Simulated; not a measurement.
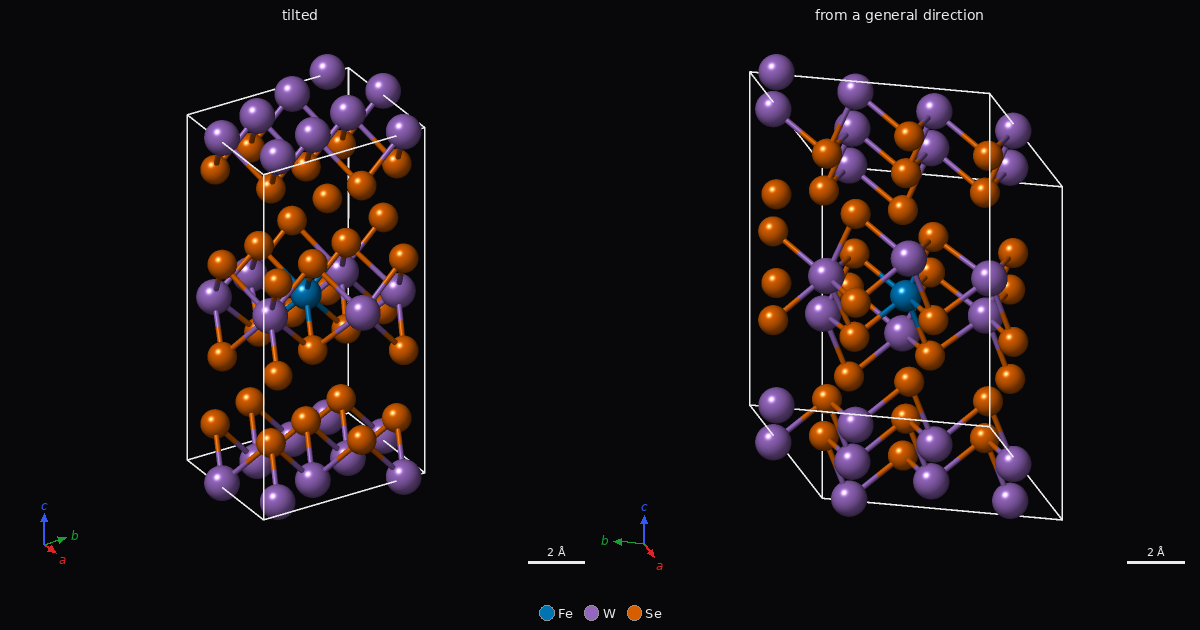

Structure drawing (ball-and-stick), viewed slightly off an axis and from a general direction. The supercell is outlined; an atom on or near a face, edge or corner is repeated at each equivalent position. The host is WSe2, in a cell of 42 sites, and the cell carries a charge of +1.

> What defect is present?

Iron on a tungsten site (a substitutional impurity). It is bonded to six Se in a trigonal prismatic arrangement at about 2.4 Å. Not all metal-metal contacts are counted.

Calculation details: unnamed code, DFT PBE+D3(BJ), scalar-relativistic, plane waves, PAW; 420 eV cutoff, k-mesh 2×2×2, Gaussian smearing of 0.01 eV, collinear spins.

> Does the defect carry a magnetic moment?

Yes, 1.0 μB in the cell.

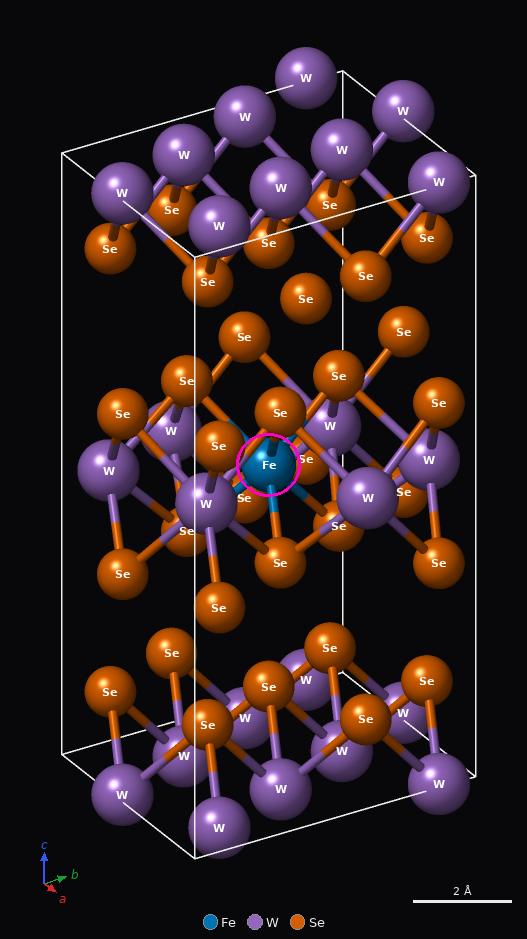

The same cell with a ring at the defect's site.

The atoms were relaxed in the host's cell with the program, DFT PBE+D3(BJ), scalar-relativistic, plane waves, PAW.

The PBE+D3(BJ) relaxation behind this (42 atoms in its input) took 4.6 min on 4 threads of Intel Xeon 6975P-C (Granite Rapids), with a peak memory of 6 GiB. The machine was shared with other jobs. The program was a development build.
